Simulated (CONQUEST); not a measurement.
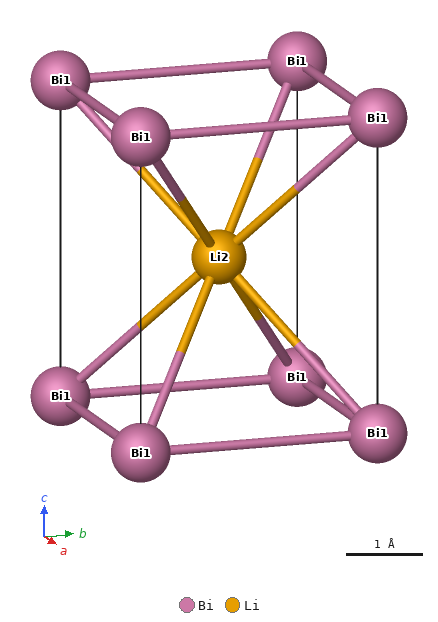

Figure 1. The structure as given in the input (ball-and-stick view of the cell of the calculation, seen slightly off an axis; atoms are numbered from 1 in the order of the input).

**Run report: LiBi, density-of-states run**

LiBi (2 atoms in the cell), computed with Kohn-Sham DFT of a periodic cell, SOGGA, PseudoDojo NC PBEsol, no spin polarisation (CONQUEST 1.3).

The structure derives from a Materials Project entry.

Input file
```
IO.Title LiBi
IO.Coordinates coords.dat
IO.FractionalAtomicCoords T
IO.Iprint 2
IO.Iprint_init 1
General.NumberOfSpecies 2
General.PseudopotentialType hamann
General.FunctionalType -150130
General.DifferentFunctional T
AtomMove.TypeOfRun static
AtomMove.FullStress T
Grid.GridCutoff 100
DM.SolutionMethod diagon
Diag.MPMesh T
Diag.GammaCentred T
Diag.MPMeshX 5
Diag.MPMeshY 5
Diag.MPMeshZ 4
Diag.kT 0.00099223
minE.SCTolerance 1e-6
SC.MaxIters 100
IO.AtomChargeOutput T
IO.writeDOS T
IO.write_proj_DOS T
%block ChemicalSpeciesLabel
1 208.980 Bi
2 6.940 Li
%endblock
```

Launched with:
```bash
Conquest, then PostProcessCQ with the Process lines added to Conquest_input
```

What the program printed
```
Simulation cell dimensions:     6.2750 a0 x     6.2750 a0 x     8.1632 a0

      Atomic coordinates (a0)
         Atom         X         Y         Z  Species
            1    0.0000    0.0000    0.0000        1
            2    3.1375    3.1375    4.0816        2

         Monkhorst-Pack mesh:   5 x   5 x   4 gamma-centred
        This calculation includes non-local pseudopotentials,
         with a maximum core radius of     10.20098956

    Job title: LiBi
    Job to be run: static calculation

    Ground state search:
      Support functions represented with PAO basis
      1:1 PAO to SF mapping
      Non-spin-polarised electrons
      Solving for the K matrix using diagonalisation
      Using Fermi-Dirac smearing

    Integration grid size:     32 x   32 x   40

    Integration grid spacing:  0.196 a0 x 0.196 a0 x 0.204 a0

    Number of species:  2
    --------------------------------------------------------
    |   #  mass (au)  Charge (e)  SF Rad (a0)  NSF  Label  |
    --------------------------------------------------------
    |   1    208.980      15.000        7.755   13  Bi     |
    |   2      6.940       3.000       10.408    3  Li     |
    --------------------------------------------------------
          SCF tolerance:                 0.00000100
          SCF iterations:               100

    LibXC version:  6. 2. 2
    Using the GGA functional Second-order generalized gradient approximation
    Using the GGA functional Perdew, Burke & Ernzerhof

           radial cut-off to be used is taken to be max PAO cut-off radius for this species:    7.450315

           greatest ang. mom. for making density from PAOs:  2

           radial cut-off to be used is taken to be max PAO cut-off radius for this species:   10.200990

           greatest ang. mom. for making density from PAOs:  0
    Minimum blocs/proc is      640. Maximum blocs/proc is      640
    set_atom_dens: In set_atomic_density, electrons :      18.000000000000
 matrix_size & matrix_size_padH =           16          16

    Screened ion int: energy:     -64.785144625861 Ha

    new_SC_potl: Starting.  Tolerance:  0.10000E-05

    PulayMixSC: Starting Pulay mixing, A_up =  0.500 A_dn =  0.500
    PulayMixSC: Spin non-polarised calculation.
          Harris-Foulkes Energy            :       -88.957058394777576 Ha
          GroundState Energy (E-(1/2)TS)   :       -88.957131578647619 Ha
          Free Energy (E-TS)               :       -88.957204762517648 Ha
          DFT Total Energy                 :       -88.955205383630101 Ha
          Total number of electrons        :        17.999999999999421
    PulayMixSC: Pulay iteration     1 residual:              0.13241E-02
          Harris-Foulkes Energy            :       -88.955799885529387 Ha
          GroundState Energy (E-(1/2)TS)   :       -88.955908977823370 Ha
          Free Energy (E-TS)               :       -88.956018070117366 Ha
          DFT Total Energy                 :       -88.955622243859665 Ha
          Total number of electrons        :        18.000006434570654
    PulayMixSC: Pulay iteration     2 residual:              0.53041E-03
          Harris-Foulkes Energy            :       -88.955623850302970 Ha
          GroundState Energy (E-(1/2)TS)   :       -88.955746076583495 Ha
          Free Energy (E-TS)               :       -88.955868302864019 Ha
          DFT Total Energy                 :       -88.955608317539259 Ha
          Total number of electrons        :        18.000010656120324
    PulayMixSC: Pulay iteration     3 residual:              0.10273E-03
          Harris-Foulkes Energy            :       -88.955634869325195 Ha
          GroundState Energy (E-(1/2)TS)   :       -88.955748387814396 Ha
          Free Energy (E-TS)               :       -88.955861906303596 Ha
          DFT Total Energy                 :       -88.955629151277890 Ha
          Total number of electrons        :        18.000011910405490
    PulayMixSC: Pulay iteration     4 residual:              0.45882E-04
          Harris-Foulkes Energy            :       -88.955623836489707 Ha
          GroundState Energy (E-(1/2)TS)   :       -88.955741578884187 Ha
          Free Energy (E-TS)               :       -88.955859321278680 Ha
          DFT Total Energy                 :       -88.955623831633332 Ha
          Total number of electrons        :        18.000012043514975
    PulayMixSC: Pulay iteration     5 residual:              0.54630E-05
          Harris-Foulkes Energy            :       -88.955624089983047 Ha
          GroundState Energy (E-(1/2)TS)   :       -88.955741840208816 Ha
          Free Energy (E-TS)               :       -88.955859590434599 Ha
          DFT Total Energy                 :       -88.955624087952827 Ha
          Total number of electrons        :        18.000011919752552
    PulayMixSC: Pulay iteration     6 residual:              0.98830E-06
    PulayMixSC: Reached SCF tolerance of  0.98830E-06 after      6 iterations
      | Number of electrons      =        18.000012
      |* band energy as 2Tr[K.H] =       -15.993741689902912 Ha
      |  screened ion-ion energy =       -64.785144625860966 Ha
      |  Ha correction           =         0.243586792413701 Ha
      |  XC correction           =        -8.420321774287574 Ha
      | GS Energy as E-(1/2)TS   =       -88.955741840208816 Ha
      | Free Energy as E-TS      =       -88.955859590434599 Ha
      |* Harris-Foulkes energy   =       -88.955624089983047 Ha
      |* DFT total energy        =       -88.955624087952827 Ha
      |  estimated accuracy      =        -0.000000002030220 Ha
    get_E_and_F: Change in energy during last step of electronic optimisation: -0.25349E-06

    BIBLIOGRAPHY: Please consider citing the following references in the conquest.bib file

    CONQUEST:         Bowler2002pt, Miyazaki2004, Nakata2020
    Basis:            Bowler2019
    DM:               Bowler:2006xr
    Pseudopotentials: Hamann2013, Bowler2019
    XC references from LibXC:
      J. P. Perdew, K. Burke, and M. Ernzerhof.,  Phys. Rev. Lett. 77, 3865 (1996)

    Warnings written to file Conquest_warnings; please check
```

File coords.dat
```
    6.2750057289     0.0000000000     0.0000000000
    0.0000000000     6.2750057289     0.0000000000
    0.0000000000     0.0000000000     8.1632165388
2
  0.0000000000   0.0000000000   0.0000000000 1 T T T
  0.5000000000   0.5000000000   0.5000000000 2 T T T
```

File PostProcessCQ.log
```
CONQUEST charge density conversion and STM image simulation

D. R. Bowler (UCL) and A. Nakata (NIMS)

  Creating projected density of states (pDOS); also generating DOS

  Calculating density of states (DOS)
    Reading k-points from eigenvalues file, not setting from input file
    Fermi level:     -0.17617 Ha   (=    -4.794 eV)
  Reading bands between   -0.100E+13Ha and    0.100E+13Ha
  Bands     1 to    16 were written out by CONQUEST
  DOS lower limit set by user:     -0.62620 Ha
  DOS upper limit set by user:      0.17380 Ha
  Sigma set by user:     0.005000 Ha
  Dividing DOS into   401 bins of width     0.002100 Ha
 iDOS_low is    5.9999999999999538
  DOS between      -0.646 Ha and Ef integrates to        6.000 electrons
  DOS between      -0.646 Ha and       0.194 Ha integrates to       10.000 electrons

  Calculating projected density of states (DOS)
    Resolving in l
    Producing pDOS for all atoms in cell
  Opening block file: hilbert_make_blk.dat
  Original run on        1 processors
  Results of integrating pDOS between      -0.646 and       0.194 Ha (electrons per atom).
       Atom       Total        l=0        l=1        l=2
          1       5.510      1.895      3.608      0.007
          2       0.490      0.490      0.000      0.000
  Integrated pDOS:       6.000 electrons
```

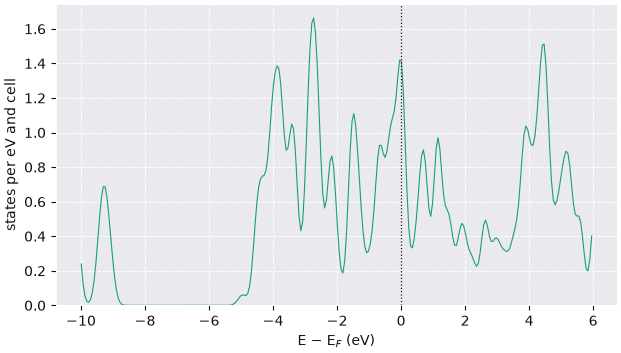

Figure 2. Density of states from the levels on the mesh of the run, whose fine structure reflects that mesh, with energies from the Fermi level of the run. At the top of the window the curve may fall because the computed bands end.

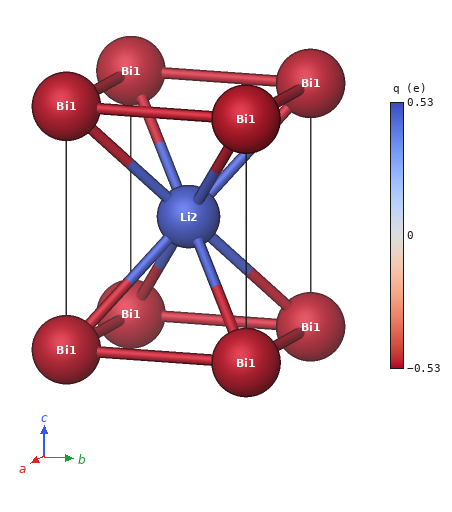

Figure 3. Mulliken charges, as the colour of each atom (ball-and-stick view of the cell of the calculation, seen slightly off an axis; atoms are numbered from 1 in the order of the input). By element: Bi −0.51 and Li +0.51 e.

Results in brief

- outcome: converged
- space group (tolerance 0.01 Å): P4/mmm (123)
- electrons treated: 18
- free energy: −2420.6123 eV
- Fermi energy of the self-consistent step: −4.794 eV
- gap on the k-point mesh: none (metallic)
- hardware: 1 thread of AMD EPYC (Zen 5), 16 GiB of memory available, shared host
- wall time: 4.6 s
- peak memory: 0.19 GiB

Remarks

Further notes kept with the run: read_and_write: Functional in input file differs to pseudopotential but proceeding: -150130 -116133. Points of doubt noted for this run: potential of other functional; small atomic basis. Spin–orbit coupling is left out, which matters for Bi.
